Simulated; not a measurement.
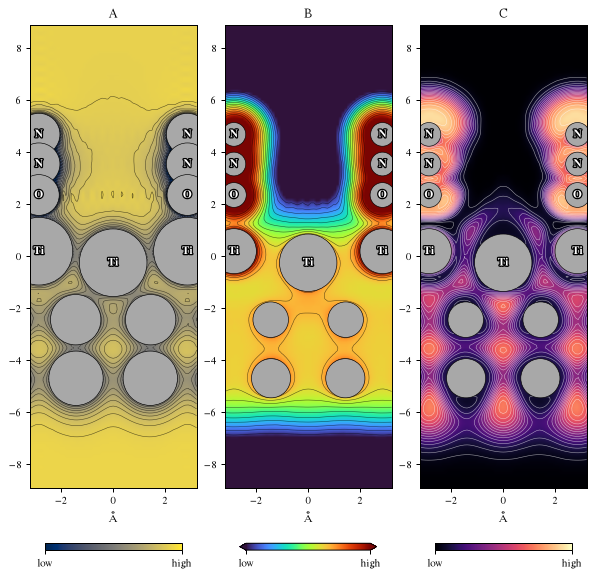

Ti12N2O (slab): 3 fields on the (010) plane of the calculation cell, a cut from vacuum to vacuum, with unlabelled colour scales. Grey discs cover the atomic cores.

Relaxed with some atoms held in place (force components of up to 0.4 eV/Å remain on those); computed without spin polarisation.

The calculation used an electronic-structure code, DFT PBE+D3(BJ), scalar-relativistic, plane waves, PAW.

Question: Match the panels to the quantities (electron localisation function, electrostatic potential energy of an electron and valence pseudo-density).

Answer: Panel A: electrostatic potential energy of an electron (low next to the atoms, rising into the space between them). Panel B: valence pseudo-density. Panel C: electron localisation function.

Cost: the PBE+D3(BJ) relaxation behind this (15 atoms in its input) needed 64 s (wall time) on 4 threads of Intel Xeon Platinum 8488C (Sapphire Rapids), with a peak memory of 1.5 GiB. The host was shared, and the program was a development build.
